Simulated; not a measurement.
**What a change does: single-point calculation on TiOs**

System: TiOs (Pm-3m, 2 atoms in the cell).
Method of run 1: DFT PBEsol, scalar-relativistic, plane waves, PAW, no spin polarisation.

The structure derives from an entry of the Crystallography Open Database. Text and figures count atoms from 1; the logs count them from 0 in places.

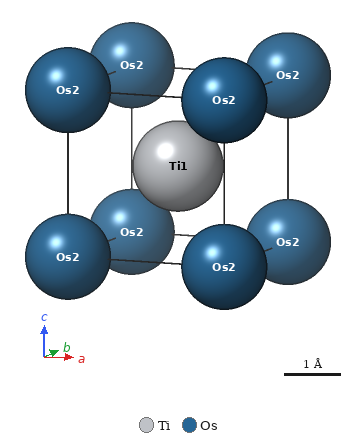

Fig. 1: The structure as given in the input (spheres-only view of the cell of the calculation, seen slightly off an axis; atoms are numbered from 1 in the order of the input).

## Input file, run 1
```yaml
crystal:
  lattice:
    - [3.0620007273, 0.0, 0.0]
    - [0.0, 3.0620007273, 0.0]
    - [0.0, 0.0, 3.0620007273]
  atoms:
    - { symbol: Ti, position: [0.5, 0.5, 0.5] }
    - { symbol: Os, position: [0.0, 0.0, 0.0] }
basis:
  ecutwfc: 520.0
kpoints:
  mp_grid: { grid: [14, 14, 14] }
hamiltonian:
  xc: pbesol
scf:
  occupations: { method: gaussian, width: 0.15 }
output:
  forces: true
  stress: true
  eigenvalues: true
```

Command:
```bash
dft run input.yaml --threads 1 --pin off --max-ram 2048MiB --backend cpu --events-out ev --progress --plain --runs-dir out
```

Hardware: 1 thread of Intel Xeon (Granite Rapids), 176 GiB of memory available, shared host.

## Output, shortened to warnings, some set-up lines, iterations and results (run 1)
```
Basis set: ecut = 520 eV, 751 PW (Γ), exchange–correlation on 48×48×48 points (8 copies of the dense FFT grid, shifted against one another)
Symmetry: 48 space group operations
k-points: 120 of 2744
Initial density: superposition of atomic densities (neutral atoms: chi_scale 0, normalization atom), corrected by the library's trained network
[...]
SCF iter   1: F=—  HF=-13726.374216 eV  |F-HF|=—  |Δ(HF+E_count)|=         —  Δρ=7.09e-3  dr2=1.54e-2  ethr=1.77e-3  ⟨swp⟩=4.1  Hψ=8229  notcnv=0
SCF iter   2: F=—  HF=-13726.372929 eV  |F-HF|=—  |Δ(HF+E_count)|=   1.29e-3  Δρ=4.10e-3  dr2=6.12e-3  ethr=5.52e-5  ⟨swp⟩=1.0  Hψ=3120  notcnv=0
SCF iter   3: F=—  HF=-13726.372172 eV  |F-HF|=—  |Δ(HF+E_count)|=   7.58e-4  Δρ=4.73e-4  dr2=5.91e-5  ethr=2.19e-5  ⟨swp⟩=2.0  Hψ=2465  notcnv=0
SCF iter   4: F=—  HF=-13726.372148 eV  |F-HF|=—  |Δ(HF+E_count)|=   2.43e-5  Δρ=1.08e-4  dr2=2.30e-6  ethr=2.11e-7  ⟨swp⟩=2.0  Hψ=3719  notcnv=0
SCF iter   5: F=—  HF=-13726.372147 eV  |F-HF|=—  |Δ(HF+E_count)|=   1.32e-7  Δρ=2.43e-5  dr2=1.05e-7  ethr=8.20e-9  ⟨swp⟩=2.0  Hψ=3239  notcnv=0
SCF iter   6: F=-13726.372148 eV  HF=-13726.372148 eV  |F-HF|=3.46e-11  |Δ(HF+E_count)|=   3.82e-8  Δρ=2.52e-6  dr2=1.19e-9  ethr=3.57e-10  ⟨swp⟩=4.7  Hψ=8136  notcnv=0
SCF 1 converged in 6 iterations: F = -13726.372148 eV  dr2 = 1.19e-9
SCF converged after 6 iterations
Free energy (F): -13726.372148 eV
Harris-Foulkes:  -13726.372148 eV  (|F-HF|=3.46e-11)
Internal energy: -13726.367410 eV  (E = F + TS)
E sigma→0 (E₀):  -13726.369779 eV
Entropy (-TS):   -0.004738 eV (-2.369 meV/atom)
Fermi energy:    20.602764 eV
--- Per-component energies (eV) ---
  E_band       = -216.679123
  E_kinetic    = 837.416468
  E_local      = -1555.915598  (includes V_loc(G=0)·N_el)
  E_nonlocal   = 8.712790
  E_hartree    = 641.165223
  E_xc         = -363.591980
  E_vxc        = -407.476907  (∫ρ·V_xc dr)
  E_paw        = -9901.872997  (= ΣΔE_a)
  E_vpaw       = -381.744660  (= ΣTr[D̂ρ^β])
  E_aug_tail   = -0.000088  (compensation charges beyond the density's cutoff)
  E_ewald      = -3392.668544
  E_core_change = 0.387317  (= ΣΔE_core)
  E_smearing   = -0.004738  (= −TS)
  E_closure    = 0.000000  (closes the sum)
  Σ components = -13726.372148   (vs F -13726.372148, Δ=0.00e0)
--- Forces (eV/Å), atoms counted from 1 ---
  atom   1  Ti     0.00000000     0.00000000    -0.00000000
  atom   2  Os    -0.00000000     0.00000000     0.00000000
  max |Σ_I F_I| component: 3.94e-30 eV/Å
--- Stress (GPa, compression-positive) ---
       -0.020057       0.000000       0.000000
        0.000000      -0.020057       0.000000
        0.000000       0.000000      -0.020057
  P = ⅓ Tr σ = -0.0201 GPa (-0.201 kbar)
```

The input of run 2 differs as follows (lines with − go, lines with + come):
```diff
+  max_iter: 100
+magnetization:
+  spin_polarized: true
+  initial_magnetization: 7
```

How does run 2 compare with run 1?

The energy is the same within 0.01 meV per atom. With spin allowed, the absolute moment of the cell comes to 0.00 μB. The SCF takes 11 iterations against 6. On the same kind of shared host run 2 took about 3.2 times as long. The two runs start from different initial densities, which also moves the count.

## Output, shortened to warnings, some set-up lines, iterations and results (run 2)
```
Warning: where an SCF of this run starts from atoms to list the orders of its open shells, Ti (site 0, from 0) starts with 2.00 μB on its 3d shell, in the place of the 3.50 μB that the deck gives it: its open shells can hold no more by Hund's first rule. To start from spheres of the given moment, type scf.initial_density.shell_occupations: []
WARN: the starting moments were not kept: the SCF closed with an absolute magnetisation of 3.9e-7 μB, where they sum to 7 μB in size (2 sites). That is at most 0.1 of that sum. Measured as dr2_m measures the in/out step, that magnetisation stands 2.5e-14 eV from none, at or under the dr2_threshold of 1.0e-7 eV: it is no larger than a step whose dr2_m would equal this threshold. The system may …
Basis set: ecut = 520 eV, 751 PW (Γ), exchange–correlation on 48×48×48 points (8 copies of the dense FFT grid, shifted against one another)
Symmetry: 48 space group operations
k-points: 120 of 2744
Initial density: superposition of atomic densities (chi_scale 0.1, normalization cell)
[...]
SCF iter   1: F=—  HF=-13713.540140 eV  |F-HF|=—  |Δ(HF+E_count)|=         —  Δρ=4.63e-2 (↑4.63e-2 ↓3.73e-2)  dr2=1.62e0  dr2_m=2.31e-1  M=7.000 μB ∫|m|=7.000 μB  β_m=0.30  …
SCF iter   2: F=—  HF=-13728.065612 eV  |F-HF|=—  |Δ(HF+E_count)|=         —  Δρ=1.76e-1 (↑1.76e-1 ↓1.32e-1)  dr2=1.53e0  dr2_m=5.91e0  M=0.105 μB ∫|m|=0.171 μB  β_m=0.30  …
SCF iter   3: F=—  HF=-13726.852650 eV  |F-HF|=—  |Δ(HF+E_count)|=    1.21e0  Δρ=1.15e-1 (↑1.15e-1 ↓9.75e-2)  dr2=2.82e-1  dr2_m=2.88e0  M=0.094 μB ∫|m|=0.132 μB  β_m=0.57  …
SCF iter   4: F=—  HF=-13726.370444 eV  |F-HF|=—  |Δ(HF+E_count)|=   4.82e-1  Δρ=1.78e-2 (↑1.78e-2 ↓1.69e-2)  dr2=1.92e-1  dr2_m=4.97e-2  M=0.020 μB ∫|m|=0.031 μB  β_m=0.54  …
SCF iter   5: F=—  HF=-13726.375148 eV  |F-HF|=—  |Δ(HF+E_count)|=   4.70e-3  Δρ=5.03e-3 (↑4.68e-3 ↓5.03e-3)  dr2=3.46e-2  dr2_m=1.21e-3  M=0.007 μB ∫|m|=0.014 μB  β_m=0.47  …
SCF iter   6: F=—  HF=-13726.371001 eV  |F-HF|=—  |Δ(HF+E_count)|=   4.15e-3  Δρ=1.12e-3 (↑9.87e-4 ↓1.12e-3)  dr2=2.99e-4  dr2_m=1.65e-4  M=0.004 μB ∫|m|=0.009 μB  β_m=0.72  …
SCF iter   7: F=—  HF=-13726.372123 eV  |F-HF|=—  |Δ(HF+E_count)|=   1.12e-3  Δρ=1.76e-4 (↑1.54e-4 ↓1.76e-4)  dr2=8.61e-6  dr2_m=5.02e-6  M=0.001 μB ∫|m|=0.002 μB  β_m=0.79  …
SCF iter   8: F=—  HF=-13726.372147 eV  |F-HF|=—  |Δ(HF+E_count)|=   2.41e-5  Δρ=4.26e-5 (↑4.09e-5 ↓4.26e-5)  dr2=8.71e-8  dr2_m=4.31e-7  M=0.000 μB ∫|m|=0.001 μB  β_m=0.90  …
SCF iter   9: F=—  HF=-13726.372148 eV  |F-HF|=—  |Δ(HF+E_count)|=   5.41e-7  Δρ=3.59e-6 (↑3.59e-6 ↓2.89e-6)  dr2=2.29e-9  dr2_m=2.10e-9  M=0.000 μB ∫|m|=0.000 μB  β_m=0.93  …
SCF iter  10: F=—  HF=-13726.372148 eV  |F-HF|=—  |Δ(HF+E_count)|=   3.56e-9  Δρ=4.24e-7 (↑3.41e-7 ↓4.24e-7)  dr2=8.25e-11  dr2_m=1.99e-11  M=0.000 μB ∫|m|=0.000 μB  β_m=0.96 …
SCF iter  11: F=-13726.372148 eV  HF=-13726.372148 eV  |F-HF|=1.46e-11  |Δ(HF+E_count)|=  1.13e-10  Δρ=9.73e-8 (↑9.73e-8 ↓8.09e-8)  dr2=1.40e-11  dr2_m=6.73e-14  M=0.000 μB …
SCF 1 converged in 11 iterations: F = -13726.372148 eV  dr2 = 1.40e-11
WARN: the starting moments were not kept: the SCF closed with an absolute magnetisation of 3.9e-7 μB, where they sum to 7 μB in size (2 sites). That is at most 0.1 of that sum. Measured as dr2_m measures the in/out step, that magnetisation stands 2.5e-14 eV from none, at or under the dr2_threshold …
SCF converged after 11 iterations
Magnetization: 0.0000 μB (14.0000 up, 14.0000 down)
Absolute magnetization: 0.0000 μB (∫|ρ↑−ρ↓|, with the PAW one-centre terms)
Spin contamination: 0.0000 ħ² per cell (⟨S²⟩ above its minimum at these occupations)
Per-site moments (μB) at R_I (Å): [(1.640240692270629e-7, 1.0938552967023938), (-1.4916075962364785e-7, 1.0938552967023938)]
Free energy (F): -13726.372148 eV
Harris-Foulkes:  -13726.372148 eV  (|F-HF|=1.46e-11)
Internal energy: -13726.367410 eV  (E = F + TS)
E sigma→0 (E₀):  -13726.369779 eV
Entropy (-TS):   -0.004738 eV (-2.369 meV/atom)
Fermi energy:    20.602771 eV
--- Per-component energies (eV) ---
  E_band       = -216.678616
  E_kinetic    = 837.416244
  E_local      = -1555.914688  (includes V_loc(G=0)·N_el)
  E_nonlocal   = 8.712615
  E_hartree    = 641.164577
  E_xc         = -363.591998
  E_vxc        = -407.476935  (∫ρ·V_xc dr)
  E_paw        = -9901.872845  (= ΣΔE_a)
  E_vpaw       = -381.744844  (= ΣTr[D̂ρ^β])
[...]
```

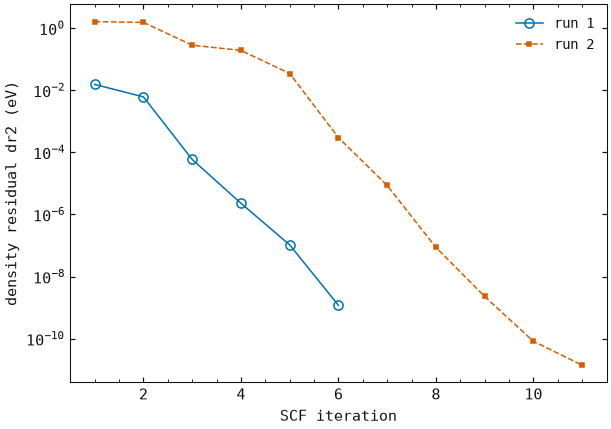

Fig. 2: Convergence of the two runs: density residual dr2 against the SCF iteration. Run 1 takes 6 iterations in all, and run 2 takes 11.

## The two runs side by side

| quantity | run 1 | run 2 |
| --- | --- | --- |
| outcome | converged | converged |
| free energy per atom (eV) | −6863.1861 | −6863.1861 |
| energy per atom, smearing taken to zero (eV) | −6863.1849 | −6863.1849 |
| gap on the mesh (eV) | 0.00 | 0.00 |
| pressure (GPa) | −0.02 | −0.02 |
| largest force (eV/Å) | 0.000 | 0.000 |
| SCF iterations | 6 | 11 |
| irreducible k-points | 120 | 120 |
| plane waves at Γ | 751 | 751 |
| net moment of the cell (μB) | – | 0.00 |
| absolute moment of the cell (μB) | – | 0.00 |
| wall time (shared host) | 2 s | 6.4 s |

For run 1: Spin–orbit coupling is left out, which matters for Os. For run 2: A setting was made wrong on purpose: a spin that needn't suit the system (`magnetization`). It hardly changed the energy here: the run converged to that of the sound run within 1 meV per atom. Warnings: starting moments were lost or changed.
